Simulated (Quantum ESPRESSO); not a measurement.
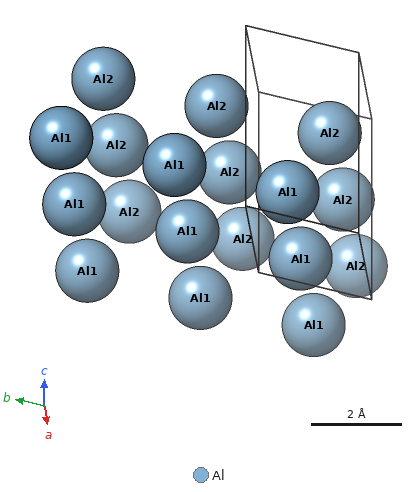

Fig. 1: The structure (spheres-only view of the cell of the calculation, repeated 3 × 3 × 1, seen at an oblique angle; atoms are numbered from 1 in the order of the input). An atom can appear more than once, as a periodic image.

# Single-point calculation of Al

The run: single-point calculation of Al (P6₃/mmc, 2 atoms in the cell). Method and program: Kohn-Sham DFT of a periodic cell, r2SCAN, SG15 PBE 1.2, no spin polarisation (Quantum ESPRESSO 7.5).

The structure derives from a Materials Project entry. The volume is scaled by 0.94.

**Input**
```
&CONTROL
  calculation = 'scf'
  prefix = 'pwscf'
  outdir = './tmp'
  pseudo_dir = './pseudo'
  tstress = .true.
  disk_io = 'nowf'
/
&SYSTEM
  ibrav = 0
  nat = 2
  ntyp = 1
  ecutwfc = 75
  nbnd = 18
  input_dft = 'r2scan'
  occupations = 'smearing'
  smearing = 'fd'
  degauss = 0.00367493
  nosym = .true.
  nr1 = 36
  nr2 = 36
  nr3 = 60
/
&ELECTRONS
  conv_thr = 1d-08
  electron_maxstep = 120
  mixing_beta = 0.5
/
ATOMIC_SPECIES
Al    26.9815 Al_ONCV_PBE-1.2.upf
CELL_PARAMETERS angstrom
   2.7550421937    0.0000000000    0.0000000000
  -1.3775210968    2.3859365282    0.0000000000
   0.0000000000    0.0000000000    4.7674986532
ATOMIC_POSITIONS crystal
Al     0.3333333333    0.6666666667    0.2500000000
Al     0.6666666667    0.3333333333    0.7500000000
K_POINTS automatic
8 8 4 0 0 0
```

Run on 2 threads of Intel Xeon (Granite Rapids), 128 GiB of memory available, shared host.

Launch command:
```bash
OMP_NUM_THREADS=1 mpirun -n 2 pw.x -nk 2 -in pw.in > pw.out
```

**Output**
```
This program is part of the open-source Quantum ESPRESSO suite
     for quantum simulation of materials; please cite
         "P. Giannozzi et al., J. Phys.:Condens. Matter 21 395502 (2009);
         "P. Giannozzi et al., J. Phys.:Condens. Matter 29 465901 (2017);
         "P. Giannozzi et al., J. Chem. Phys. 152 154105 (2020);
          URL
     in publications or presentations arising from this work. More details at

     IMPORTANT: XC functional enforced from input :
     Exchange-correlation= R2SCAN
                           (   0   0   0   0   0 497 498)
     Any further DFT definition will be discarded
     Please, verify this is what you really want

     K-points division:     npool     =       2
     Subspace diagonalization in iterative solution of the eigenvalue problem:
     a serial algorithm will be used

     G-vector sticks info
     --------------------
     sticks:   dense  smooth     PW     G-vecs:    dense   smooth      PW
     Sum         559     559    187                18643    18643    3479

     Using Slab Decomposition

     bravais-lattice index     =            0
     lattice parameter (alat)  =       5.2063  a.u.
     unit-cell volume          =     211.4824 (a.u.)^3
     number of atoms/cell      =            2
     number of atomic types    =            1
     number of electrons       =        22.00
     number of Kohn-Sham states=           18
     kinetic-energy cutoff     =      75.0000  Ry
     charge density cutoff     =     300.0000  Ry
     scf convergence threshold =      1.0E-08
     mixing beta               =       0.5000
     number of iterations used =            8  plain     mixing
     Exchange-correlation= R2SCAN
                           (   0   0   0   0   0 497 498)

     celldm(1)=   5.206275  celldm(2)=   0.000000  celldm(3)=   0.000000
     celldm(4)=   0.000000  celldm(5)=   0.000000  celldm(6)=   0.000000

     crystal axes: (cart. coord. in units of alat)
               a(1) = (   1.000000   0.000000   0.000000 )
               a(2) = (  -0.500000   0.866025   0.000000 )
               a(3) = (   0.000000   0.000000   1.730463 )

     reciprocal axes: (cart. coord. in units 2 pi/alat)
               b(1) = (  1.000000  0.577350 -0.000000 )
               b(2) = (  0.000000  1.154701  0.000000 )
               b(3) = (  0.000000 -0.000000  0.577880 )

     PseudoPot. # 1 for Al read from file:
     Al_ONCV_PBE-1.2.upf
     Pseudo is Norm-conserving, Zval = 11.0
     Generated using ONCVPSP code by D. R. Hamann
     Using radial grid of  602 points,  4 beta functions with:
                l(1) =   0
                l(2) =   0
                l(3) =   1
                l(4) =   1

     atomic species   valence    mass     pseudopotential
     Al               11.00    26.98150     Al( 1.00)

     No symmetry found

   Cartesian axes

     site n.     atom                  positions (alat units)
         1        Al     tau(   1) = (  -0.0000000   0.5773503   0.4326158  )
         2        Al     tau(   2) = (   0.5000000   0.2886751   1.2978473  )

     number of k points=   132  Fermi-Dirac smearing, width (Ry)=  0.0037

     Number of k-points >= 100: set verbosity='high' to print them.

     Dense  grid:    18643 G-vectors     FFT dimensions: (  36,  36,  60)

     WARNING: libxc functional with ID  497 depends
      on external parameters: check the user_guide of
      QE if you need to modify them or to check their
      default values.

     WARNING: libxc functional with ID  498 depends
      on external parameters: check the user_guide of
      QE if you need to modify them or to check their
      default values.

     Initial potential from superposition of free atoms

     starting charge      21.8370, renormalised to      22.0000
     Starting wfcs are random

     Self-consistent Calculation

     iteration #  1     ecut=    75.00 Ry     beta= 0.50
     Davidson diagonalization with overlap
     ethr =  1.00E-02,  avg # of iterations =  8.3

     total energy              =    -276.91676953 Ry
     estimated scf accuracy    <      67.81526876 Ry

     iteration #  2     ecut=    75.00 Ry     beta= 0.50
     Davidson diagonalization with overlap
     ethr =  1.00E-02,  avg # of iterations =  1.0

     total energy              =    -276.96870751 Ry
     estimated scf accuracy    <      15.48266013 Ry

     iteration #  3     ecut=    75.00 Ry     beta= 0.50
     Davidson diagonalization with overlap
     ethr =  1.00E-02,  avg # of iterations =  1.0

     total energy              =    -276.97485005 Ry
     estimated scf accuracy    <       0.02681946 Ry

     iteration #  4     ecut=    75.00 Ry     beta= 0.50
     Davidson diagonalization with overlap
     ethr =  1.22E-04,  avg # of iterations =  1.4

     total energy              =    -276.97496196 Ry
     estimated scf accuracy    <       0.00200172 Ry

     iteration #  5     ecut=    75.00 Ry     beta= 0.50
     Davidson diagonalization with overlap
     ethr =  9.10E-06,  avg # of iterations =  3.6

     total energy              =    -276.97497527 Ry
     estimated scf accuracy    <       0.00003033 Ry

     iteration #  6     ecut=    75.00 Ry     beta= 0.50
     Davidson diagonalization with overlap
     ethr =  1.38E-07,  avg # of iterations =  2.0

     total energy              =    -276.97497617 Ry
     estimated scf accuracy    <       0.00000155 Ry

     iteration #  7     ecut=    75.00 Ry     beta= 0.50
     Davidson diagonalization with overlap
     ethr =  7.06E-09,  avg # of iterations =  1.3

     total energy              =    -276.97497633 Ry
     estimated scf accuracy    <       0.00000037 Ry

     iteration #  8     ecut=    75.00 Ry     beta= 0.50
     Davidson diagonalization with overlap
     ethr =  1.68E-09,  avg # of iterations =  1.0

     total energy              =    -276.97497633 Ry
     estimated scf accuracy    <       0.00000003 Ry

     iteration #  9     ecut=    75.00 Ry     beta= 0.50
     Davidson diagonalization with overlap
     ethr =  1.29E-10,  avg # of iterations =  1.0

     total energy              =    -276.97497633 Ry
     estimated scf accuracy    <       0.00000001 Ry

     iteration # 10     ecut=    75.00 Ry     beta= 0.50
     Davidson diagonalization with overlap
     ethr =  4.64E-11,  avg # of iterations =  1.0

     End of self-consistent calculation

     Number of k-points >= 100: set verbosity='high' to print the bands.

     the Fermi energy is    11.7284 ev

!    total energy              =    -276.97497633 Ry
     estimated scf accuracy    <          6.6E-11 Ry
     smearing contrib. (-TS)   =      -0.00059651 Ry
     internal energy E=F+TS    =    -276.97437982 Ry

     The total energy is F=E-TS. E is the sum of the following terms:
     one-electron contribution =    -165.24465944 Ry
     hartree contribution      =      67.54947973 Ry
     xc contribution           =     -31.54468189 Ry
     ewald contribution        =    -147.73451822 Ry

     convergence has been achieved in  10 iterations

     Computing stress (Cartesian axis) and pressure

          total   stress  (Ry/bohr**3)                   (kbar)     P=       34.73
   0.00023359  -0.00000000   0.00000000           34.36       -0.00        0.00
  -0.00000000   0.00023359   0.00000000           -0.00       34.36        0.00
   0.00000000   0.00000000   0.00024118            0.00        0.00       35.48

=------------------------------------------------------------------------------=
   JOB DONE.
=------------------------------------------------------------------------------=
```

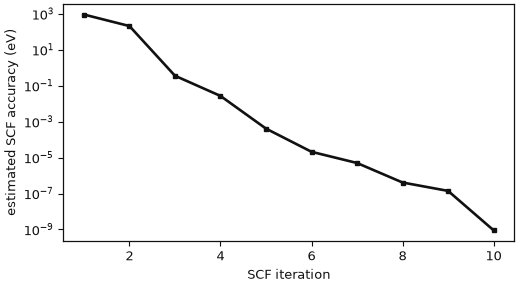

Fig. 2: Convergence of the self-consistent field: estimated SCF accuracy against the iteration. The field takes 10 iterations in all.

**Summary**

```json
{"quantity": "outcome", "value": "converged"}
{"quantity": "space group (tolerance 0.01 Å)", "value": "P6₃/mmc (194)"}
{"quantity": "electrons treated", "value": "22"}
{"quantity": "free energy", "value": "−3768.4365 eV"}
{"quantity": "Fermi energy", "value": "11.728 eV"}
{"quantity": "gap on the k-point mesh", "value": "none (metallic)"}
{"quantity": "pressure", "value": "3.47 GPa"}
{"quantity": "wall time", "value": "79 s (CPU time 2.6 min)"}
{"quantity": "peak memory", "value": "0.24 GiB"}
```

Further notes kept with the run: potentials made for another functional. Points of doubt noted for this run: coarse mesh; potentials made for another functional.
